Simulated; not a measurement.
# Energy of CuI along a shift of atoms along one path

System: CuI (R3m, 2 atoms in the cell).
Method: DFT PBEsol, scalar-relativistic, plane waves, PAW, no spin polarisation.

The 9 runs differ only in the geometry, by a shift of atoms along one path in a fixed cell. The shift s is measured from run 5: I2 moves along the Cartesian direction (−0.58, −0.58, −0.58). The structure derives from an entry of the Crystallography Open Database.

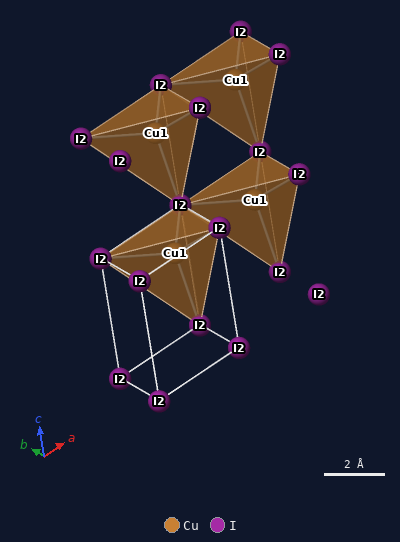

Figure 1. The structure of run 5 (polyhedral view of the cell of the calculation, repeated 2 × 1 × 2, seen slightly off an axis; polyhedra are completed across the faces of the cell; atoms are numbered from 1 in the order of the input).

### Input of run 5
```yaml
crystal:
  lattice:
    - [0.0, 3.0315, 3.0315]
    - [3.0315, 0.0, 3.0315]
    - [3.0315, 3.0315, 0.0]
  atoms:
    - { symbol: Cu, position: [0.75, 0.75, 0.75] }
    - { symbol: I, position: [-0.004761259, -0.004761259, -0.004761259] }
basis:
  ecutwfc: 420
kpoints:
  mp_grid: { grid: [8, 8, 8] }
hamiltonian:
  xc: pbesol
scf:
  occupations: { method: gaussian, width: 0.05 }
output:
  forces: true
  stress: true
  eigenvalues: true
```

Run 8 differs from it as follows:
```diff
-    - { symbol: I, position: [-0.004761259, -0.004761259, -0.004761259] }
+    - { symbol: I, position: [-0.0166644066, -0.0166644066, -0.0166644066] }
```

### Results, with one run withheld

```csv
run,shift s of I2 (Å),"free energy per atom, from the lowest run given (meV)",pressure (GPa),gap on the mesh (eV),force along the path (eV/Å)
1,−0.2500,14.40,−2.02,1.03,0.261
2,−0.2000,8.33,−2.25,1.01,0.223
3,−0.1500,3.39,−2.43,1.00,0.170
4,−0.1000,0.00,−2.55,1.00,0.097
5,0.0000,0.27,−2.55,1.00,−0.130
6,0.0500,5.57,−2.38,1.02,−0.301
7,0.1000,15.78,−2.08,1.06,−0.525
8,0.1250,?,?,?,?
9,0.1500,32.38,−1.62,1.13,−0.814
```

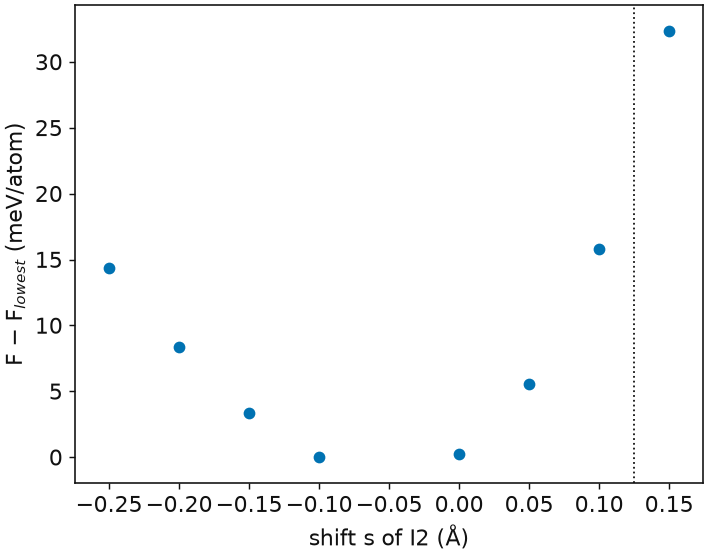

Figure 2. Free energy per atom of the runs given; the dotted line marks run 8.

Estimate the energy of run 8 from the others.

A cubic polynomial in the coordinate, fitted to the 8 runs given, misses them by at most 0.32 meV per atom. With x = s + 0.0500, it reads F = −1.6327 − 0.56599 x + 621.21 x² + 1136.7 x³ (meV per atom). At run 8 it gives 23.38 meV per atom, and the run itself gives 23.18. The slope of the fit gives a force −dF/ds of −0.643 eV/Å along the path (summed over the atoms that move), and the printed forces give −0.661 eV/Å. The fit has its minimum at s = −0.0495 Å. The gap on the mesh lies between 1.00 eV (run 5) and 1.13 eV (run 9); run 8 has 1.09 eV. These are gaps of this functional on this mesh, which can miss the band edges; they aren't the measured gap.

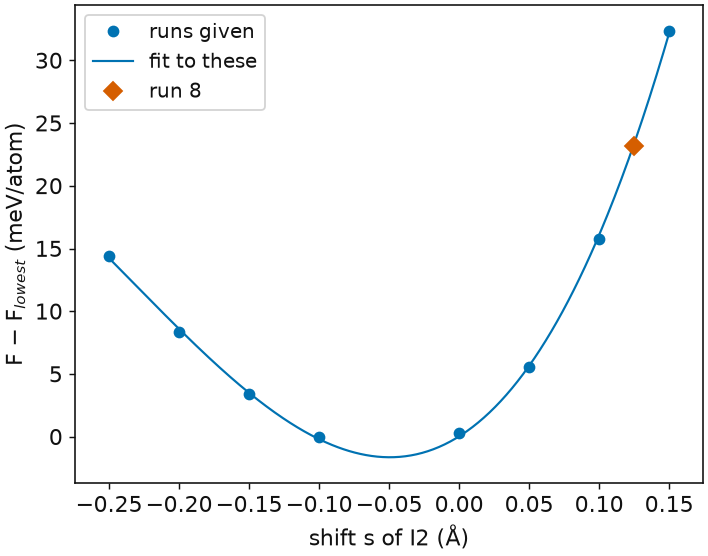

Figure 3. The fit and the withheld run.

### Output, shortened to warnings, some set-up lines, iterations and results (run 8)
```
Basis set: ecut = 420 eV, 1067 PW (Γ), exchange–correlation on 60×60×60 points (8 copies of the dense FFT grid, shifted against one another)
Symmetry: 6 space group operations
k-points: 65 of 512 (time reversal used)
Initial density: superposition of atomic densities (neutral atoms: chi_scale 0, normalization atom), corrected by the library's trained network
[...]
SCF iter   1: F=—  HF=-14021.217119 eV  |F-HF|=—  |Δ(HF+E_count)|=         —  Δρ=8.07e-3  dr2=2.12e-2  ethr=1.77e-3  ⟨swp⟩=6.3  Hψ=7088  notcnv=0
SCF iter   2: F=—  HF=-14021.221159 eV  |F-HF|=—  |Δ(HF+E_count)|=   4.04e-3  Δρ=1.03e-2  dr2=3.83e-2  ethr=5.89e-5  ⟨swp⟩=2.2  Hψ=3399  notcnv=0
SCF iter   3: F=—  HF=-14021.211682 eV  |F-HF|=—  |Δ(HF+E_count)|=   9.48e-3  Δρ=1.77e-3  dr2=9.71e-4  ethr=5.89e-5  ⟨swp⟩=2.1  Hψ=2735  notcnv=0
SCF iter   4: F=—  HF=-14021.211614 eV  |F-HF|=—  |Δ(HF+E_count)|=   6.82e-5  Δρ=3.91e-4  dr2=4.33e-5  ethr=2.70e-6  ⟨swp⟩=2.0  Hψ=2202  notcnv=0
SCF iter   5: F=—  HF=-14021.211632 eV  |F-HF|=—  |Δ(HF+E_count)|=   1.83e-5  Δρ=4.44e-5  dr2=9.48e-7  ethr=1.20e-7  ⟨swp⟩=2.0  Hψ=1924  notcnv=0
SCF iter   6: F=-14021.211632 eV  HF=-14021.211632 eV  |F-HF|=2.41e-8  |Δ(HF+E_count)|=   2.95e-7  Δρ=8.23e-6  dr2=3.73e-8  ethr=2.78e-10  ⟨swp⟩=7.5  Hψ=7285  notcnv=0
SCF 1 converged in 6 iterations: F = -14021.211632 eV  dr2 = 3.73e-8
SCF converged after 6 iterations
Free energy (F): -14021.211632 eV
Harris-Foulkes:  -14021.211632 eV  (|F-HF|=2.41e-8)
Internal energy: -14021.211632 eV  (E = F + TS)
E sigma→0 (E₀):  -14021.211632 eV
Fermi energy:    8.511767 eV
--- Per-component energies (eV) ---
  E_band       = -872.056816
  E_kinetic    = 489.868274
  E_local      = -7635.195250  (includes V_loc(G=0)·N_el)
  E_nonlocal   = 317.295401
  E_hartree    = 3543.446604
  E_xc         = -213.587614
  E_vxc        = -240.449562  (∫ρ·V_xc dr)
  E_paw        = -6376.006634  (= ΣΔE_a)
  E_vpaw       = -890.461575  (= ΣTr[D̂ρ^β])
  E_aug_tail   = 0.000298  (compensation charges beyond the density's cutoff)
  E_ewald      = -4147.651054
  E_core_change = 0.618344  (= ΣΔE_core)
  E_smearing   = -0.000000  (= −TS)
  E_closure    = -0.000000  (closes the sum)
  Σ components = -14021.211632   (vs F -14021.211632, Δ=0.00e0)
--- Forces (eV/Å), atoms counted from 1 ---
  atom   1  Cu    -0.38155967    -0.38155967    -0.38155967
  atom   2  I      0.38151843     0.38151843     0.38151843
  max |Σ_I F_I| component: 4.12e-5 eV/Å
--- Stress (GPa, compression-positive) ---
       -1.872229       1.308111       1.308111
        1.308111      -1.872229       1.308111
        1.308111       1.308111      -1.872229
  P = ⅓ Tr σ = -1.8722 GPa (-18.722 kbar)
```

Time and hardware: 9 timed runs behind this (PBEsol single point; inputs of 2 atoms) needed 6.7 to 7.9 s of wall time each (median 7 s), on one thread (processor not recorded). The program was a development build.
